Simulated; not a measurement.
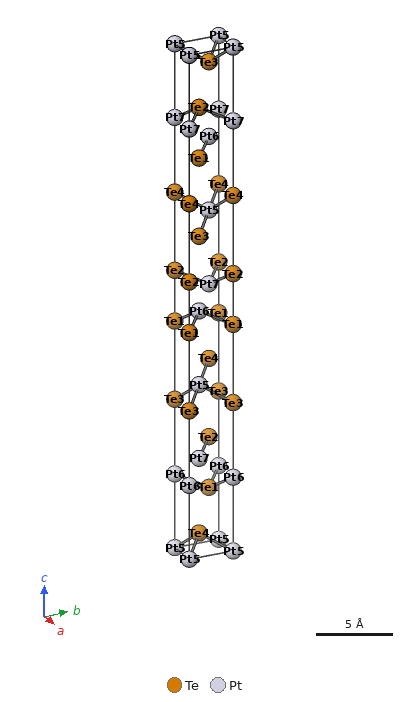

Figure 1. The structure (ball-and-stick view of the cell 3 times as large as that of the calculation, set on its symmetry axes, seen slightly off an axis; atoms are numbered from 1 in the order of the input).

**Mending a single-point calculation on Pt₃Te₄**

System: Pt₃Te₄ (R-3m, 7 atoms in the cell).
Method of run A: DFT, PBEsol, plane waves, PAW, PAW set soft_1, no spin polarisation.

The structure derives from an entry of the Crystallography Open Database. Some settings of this run were made unusual or wrong on purpose. Text and figures count atoms from 1; the logs count them from 0 in places.

## Input, run A
```yaml
crystal:
  lattice:
    - [2.0250385485, 1.1691565511, 11.4140622773]
    - [-2.0250385485, 1.1691565511, 11.4140622773]
    - [0.0, -2.3383131022, 11.4140622773]
  atoms:
    - { symbol: Te, position: [0.449657088, 0.449657088, 0.449657088] }
    - { symbol: Te, position: [0.550342912, 0.550342912, 0.550342912] }
    - { symbol: Te, position: [0.2944770696, 0.2944770696, 0.2944770696] }
    - { symbol: Te, position: [0.7055229304, 0.7055229304, 0.7055229304] }
    - { symbol: Pt, position: [0.0, 0.0, 0.0] }
    - { symbol: Pt, position: [0.1463095062, 0.1463095062, 0.1463095062] }
    - { symbol: Pt, position: [0.8536904938, 0.8536904938, 0.8536904938] }
basis:
  ecutwfc: 420
kpoints:
  mp_grid: { grid: [1, 1, 1] }
hamiltonian:
  xc: pbesol
  pseudopotentials: { kind: paw, paw: { folder: soft_1 } }
scf:
  occupations: { method: gaussian, width: 0.15 }
  max_iter: 50
output:
  forces: true
  eigenvalues: true
  stress: true
```

Command:
```bash
dft run input.yaml --threads 4 --pin off --max-ram 8192MiB --backend cpu --events-out ev --progress --plain --runs-dir out
```

Hardware: 4 threads of Arm Neoverse N1, 98 GiB of memory available, shared host.

## Output, shortened to warnings, some set-up lines, iterations and results (run A)
```
Warning: [file] the record states the generating functional pbe (its physics header spells it `PBE`), which answers neither for hamiltonian.xc's functional nor for the pbesol family's — results may be inconsistent (PPs are generated against a specific XC)
Warning: [file] the record states the generating functional pbe (its physics header spells it `PBE`), which answers neither for hamiltonian.xc's functional nor for the pbesol family's — results may be inconsistent (PPs are generated against a specific XC)
Basis set: ecut = 420 eV, 3171 PW (Γ), FFT grids on a1−a3, a2−a3, a3, exchange–correlation on 60×60×160 points (8 copies of the dense FFT grid, shifted against one another)
Symmetry: 12 space group operations
k-points: 1
Initial density: superposition of atomic densities (chi_scale 0.1, normalization cell, long waves kept (reshape's long-wave potential 0.31 eV rms))
[...]
SCF iter   1: F=—  HF=-64747.473082 eV  |F-HF|=—  |Δ(HF+E_count)|=         —  Δρ=9.66e-2  dr2=3.11e1  ethr=3.10e-3  ⟨swp⟩=7.0  Hψ=291  notcnv=0
SCF iter   2: F=—  HF=-64743.437866 eV  |F-HF|=—  |Δ(HF+E_count)|=    4.04e0  Δρ=4.31e-2  dr2=6.56e0  ethr=3.10e-3  ⟨swp⟩=3.0  Hψ=112  notcnv=0  defer=6
SCF iter   3: F=—  HF=-64742.700954 eV  |F-HF|=—  |Δ(HF+E_count)|=   7.37e-1  Δρ=2.36e-2  dr2=4.99e0  ethr=3.10e-3  ⟨swp⟩=4.0  Hψ=114  notcnv=0  defer=4
SCF iter   4: F=—  HF=-64742.541581 eV  |F-HF|=—  |Δ(HF+E_count)|=   1.59e-1  Δρ=9.30e-3  dr2=1.05e0  ethr=3.10e-3  ⟨swp⟩=3.0  Hψ=91  notcnv=0  defer=2
SCF iter   5: F=—  HF=-64742.541905 eV  |F-HF|=—  |Δ(HF+E_count)|=   3.24e-4  Δρ=8.30e-3  dr2=6.66e-1  ethr=8.94e-4  ⟨swp⟩=1.0  Hψ=69  notcnv=0  defer=2
SCF iter   6: F=—  HF=-64742.519141 eV  |F-HF|=—  |Δ(HF+E_count)|=   2.28e-2  Δρ=3.81e-3  dr2=1.26e-1  ethr=5.65e-4  ⟨swp⟩=1.0  Hψ=69  notcnv=0  defer=2
SCF iter   7: F=—  HF=-64742.515764 eV  |F-HF|=—  |Δ(HF+E_count)|=   3.38e-3  Δρ=4.00e-4  dr2=4.70e-4  ethr=1.07e-4  ⟨swp⟩=1.0  Hψ=69  notcnv=0  defer=2
SCF iter   8: F=—  HF=-64742.516257 eV  |F-HF|=—  |Δ(HF+E_count)|=   4.93e-4  Δρ=3.46e-4  dr2=1.40e-3  ethr=3.99e-7  ⟨swp⟩=2.0  Hψ=97  notcnv=0  defer=2
SCF iter   9: F=—  HF=-64742.516288 eV  |F-HF|=—  |Δ(HF+E_count)|=   3.12e-5  Δρ=2.05e-4  dr2=3.45e-4  ethr=3.99e-7  ⟨swp⟩=1.0  Hψ=69  notcnv=0  defer=2
SCF iter  10: F=—  HF=-64742.516273 eV  |F-HF|=—  |Δ(HF+E_count)|=   1.55e-5  Δρ=1.62e-5  dr2=6.00e-7  ethr=2.93e-7  ⟨swp⟩=1.0  Hψ=69  notcnv=0  defer=2
SCF iter  11: F=—  HF=-64742.516230 eV  |F-HF|=—  |Δ(HF+E_count)|=   4.23e-5  Δρ=5.19e-6  dr2=6.93e-8  ethr=8.47e-11  ⟨swp⟩=14.0  Hψ=324  notcnv=0
SCF iter  12: F=-64742.516230 eV  HF=-64742.516230 eV  |F-HF|=1.43e-8  |Δ(HF+E_count)|=   9.28e-9  Δρ=1.80e-6  dr2=2.25e-8  ethr=5.87e-11  ⟨swp⟩=2.0  Hψ=226  notcnv=0
SCF 1 converged in 12 iterations: F = -64742.516230 eV  dr2 = 2.25e-8
SCF converged after 12 iterations
Free energy (F): -64742.516230 eV
Harris-Foulkes:  -64742.516230 eV  (|F-HF|=1.43e-8)
Internal energy: -64742.322139 eV  (E = F + TS)
E sigma→0 (E₀):  -64742.419185 eV
Entropy (-TS):   -0.194092 eV (-27.727 meV/atom)
Fermi energy:    16.226559 eV
--- Per-component energies (eV) ---
  E_band       = -1558.376575
  E_kinetic    = 2530.518025
  E_local      = -13412.307455  (includes V_loc(G=0)·N_el)
  E_nonlocal   = 907.134786
  E_hartree    = 6106.628600
  E_xc         = -1187.601270
  E_vxc        = -1231.509772  (∫ρ·V_xc dr)
  E_paw        = -46423.904668  (= ΣΔE_a)
  E_vpaw       = -2565.477990  (= ΣTr[D̂ρ^β])
  E_aug_tail   = 0.003664  (compensation charges beyond the density's cutoff)
  E_ewald      = -13265.154159
  E_core_change = 2.360339  (= ΣΔE_core)
  E_smearing   = -0.194092  (= −TS)
  E_closure    = -0.000000  (closes the sum)
  Σ components = -64742.516230   (vs F -64742.516230, Δ=0.00e0)
--- Forces (eV/Å), atoms counted from 1 ---
  atom   1  Te    -0.00000000    -0.00000000    -5.04050378
  atom   2  Te    -0.00000000     0.00000000     5.04050378
  atom   3  Te     0.00000000    -0.00000000    -2.38575721
  atom   4  Te     0.00000000     0.00000000     2.38575721
  atom   5  Pt    -0.00000000     0.00000000     0.00000000
  atom   6  Pt    -0.00000000     0.00000000     2.44374509
  atom   7  Pt    -0.00000000    -0.00000000    -2.44374509
  max |Σ_I F_I| component: 3.55e-15 eV/Å
--- Stress (GPa, compression-positive) ---
       34.741814       0.000000      -0.000000
        0.000000      34.741814       0.000000
       -0.000000       0.000000      31.031865
  P = ⅓ Tr σ = 33.5052 GPa (335.052 kbar)
```

### What went wrong, and how is the input to be mended?

This input holds a deliberate fault: one k-point for a small cell (`kpoints.mp_grid.grid`). One point cannot sample the zone of a small cell. The run converged all the same; its numbers are those of the faulty input and shouldn't be used. The program warns: the PAW datasets were made with another functional.

A run of the same system that converges differs from this input as follows (lines with − go, lines with + come):
```diff
-  mp_grid: { grid: [1, 1, 1] }
+  mp_grid: { grid: [12, 12, 12] }
-  max_iter: 50
```

## Output, shortened to warnings, some set-up lines, iterations and results (run B)
```
Warning: [file] the record states the generating functional pbe (its physics header spells it `PBE`), which answers neither for hamiltonian.xc's functional nor for the pbesol family's — results may be inconsistent (PPs are generated against a specific XC)
Warning: [file] the record states the generating functional pbe (its physics header spells it `PBE`), which answers neither for hamiltonian.xc's functional nor for the pbesol family's — results may be inconsistent (PPs are generated against a specific XC)
Basis set: ecut = 420 eV, 3171 PW (Γ), FFT grids on a1−a3, a2−a3, a3, exchange–correlation on 60×60×160 points (8 copies of the dense FFT grid, shifted against one another)
Symmetry: 12 space group operations
k-points: 189 of 1728
Initial density: superposition of atomic densities (chi_scale 0.1, normalization cell, long waves kept (reshape's long-wave potential 0.31 eV rms))
[...]
SCF iter   1: F=—  HF=-64767.699070 eV  |F-HF|=—  |Δ(HF+E_count)|=         —  Δρ=7.92e-2  dr2=1.62e1  ethr=3.10e-3  ⟨swp⟩=7.6  Hψ=54070  notcnv=0  defer=78
SCF iter   2: F=—  HF=-64765.625469 eV  |F-HF|=—  |Δ(HF+E_count)|=    2.07e0  Δρ=3.77e-2  dr2=4.68e0  ethr=3.10e-3  ⟨swp⟩=2.4  Hψ=20186  notcnv=0  defer=918
SCF iter   3: F=—  HF=-64765.022151 eV  |F-HF|=—  |Δ(HF+E_count)|=   6.03e-1  Δρ=5.78e-3  dr2=4.56e-1  ethr=3.10e-3  ⟨swp⟩=2.0  Hψ=17435  notcnv=0  defer=918
SCF iter   4: F=—  HF=-64764.991134 eV  |F-HF|=—  |Δ(HF+E_count)|=   3.10e-2  Δρ=1.74e-3  dr2=8.66e-2  ethr=3.86e-4  ⟨swp⟩=1.2  Hψ=15550  notcnv=0  defer=892
SCF iter   5: F=—  HF=-64764.983612 eV  |F-HF|=—  |Δ(HF+E_count)|=   7.52e-3  Δρ=7.67e-4  dr2=7.83e-3  ethr=7.34e-5  ⟨swp⟩=1.3  Hψ=12543  notcnv=0  defer=892
SCF iter   6: F=—  HF=-64764.982761 eV  |F-HF|=—  |Δ(HF+E_count)|=   8.51e-4  Δρ=3.04e-4  dr2=4.25e-4  ethr=6.64e-6  ⟨swp⟩=1.9  Hψ=13353  notcnv=0  defer=892
SCF iter   7: F=—  HF=-64764.982708 eV  |F-HF|=—  |Δ(HF+E_count)|=   5.38e-5  Δρ=1.15e-4  dr2=4.62e-5  ethr=3.60e-7  ⟨swp⟩=2.0  Hψ=21327  notcnv=0  defer=892
SCF iter   8: F=—  HF=-64764.982717 eV  |F-HF|=—  |Δ(HF+E_count)|=   9.37e-6  Δρ=3.77e-5  dr2=4.69e-6  ethr=3.92e-8  ⟨swp⟩=2.0  Hψ=17202  notcnv=0  defer=892
SCF iter   9: F=—  HF=-64764.982717 eV  |F-HF|=—  |Δ(HF+E_count)|=   1.15e-7  Δρ=1.27e-5  dr2=4.91e-7  ethr=3.98e-9  ⟨swp⟩=2.0  Hψ=17526  notcnv=0  defer=892
SCF iter  10: F=-64764.982717 eV  HF=-64764.982717 eV  |F-HF|=1.54e-8  |Δ(HF+E_count)|=   7.81e-9  Δρ=4.44e-6  dr2=6.35e-8  ethr=8.47e-11  ⟨swp⟩=12.8  Hψ=65627  notcnv=0
SCF 1 converged in 10 iterations: F = -64764.982717 eV  dr2 = 6.35e-8
SCF converged after 10 iterations
Free energy (F): -64764.982717 eV
Harris-Foulkes:  -64764.982717 eV  (|F-HF|=1.54e-8)
Internal energy: -64764.959150 eV  (E = F + TS)
E sigma→0 (E₀):  -64764.970933 eV
Entropy (-TS):   -0.023568 eV (-3.367 meV/atom)
Fermi energy:    14.256500 eV
--- Per-component energies (eV) ---
  E_band       = -1625.637110
  E_kinetic    = 2490.395888
  E_local      = -13341.138549  (includes V_loc(G=0)·N_el)
  E_nonlocal   = 892.486417
  E_hartree    = 6051.999944
  E_xc         = -1184.325807
  E_vxc        = -1227.211229  (∫ρ·V_xc dr)
  E_paw        = -46411.586883  (= ΣΔE_a)
  E_vpaw       = -2544.155998  (= ΣTr[D̂ρ^β])
  E_aug_tail   = 0.003661  (compensation charges beyond the density's cutoff)
  E_ewald      = -13265.154159
  E_core_change = 2.360339  (= ΣΔE_core)
  E_smearing   = -0.023568  (= −TS)
  E_closure    = -0.000000  (closes the sum)
  Σ components = -64764.982717   (vs F -64764.982717, Δ=0.00e0)
--- Forces (eV/Å), atoms counted from 1 ---
  atom   1  Te     0.00000000    -0.00000000    -1.56347336
  atom   2  Te    -0.00000000     0.00000000     1.56347336
  atom   3  Te    -0.00000000    -0.00000000    -0.11375941
  atom   4  Te     0.00000000     0.00000000     0.11375941
  atom   5  Pt     0.00000000     0.00000000     0.00000000
  atom   6  Pt     0.00000000     0.00000000     0.57292900
  atom   7  Pt    -0.00000000    -0.00000000    -0.57292900
  max |Σ_I F_I| component: 1.11e-16 eV/Å
--- Stress (GPa, compression-positive) ---
        1.922027      -0.000000       0.000000
       -0.000000       1.922027       0.000000
        0.000000       0.000000       4.227069
  P = ⅓ Tr σ = 2.6904 GPa (26.904 kbar)
```

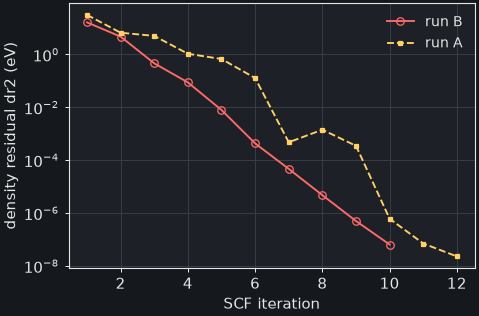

Figure 2. Convergence of the two runs: density residual dr2 against the SCF iteration. Run B takes 10 iterations in all, and run A takes 12.

## The two runs side by side

| quantity | run A | run B |
| --- | --- | --- |
| outcome | converged | converged |
| free energy per atom (eV) | −9248.9309 | −9252.1404 |
| energy per atom, smearing taken to zero (eV) | −9248.9170 | −9252.1387 |
| pressure (GPa) | 33.51 | 2.69 |
| largest force (eV/Å) | 5.041 | 1.563 |
| SCF iterations | 12 | 10 |
| irreducible k-points | 1 | 189 |
| plane waves at Γ | 3171 | 3171 |
| wall time (shared host) | 1.2 s | 55 s |

The free energy of run B is 3209.5 meV per atom lower, which comes mainly from the change of mesh; a solver setting shouldn't move a converged energy. The pressure goes from 33.51 to 2.69 GPa. The largest force goes from 5.041 to 1.563 eV/Å. The SCF takes 10 iterations against 12. The irreducible k-points go from 1 to 189.

Notes on run B: Warnings of the run: the PAW datasets were made with another functional. Spin–orbit coupling is left out, which matters for Pt.
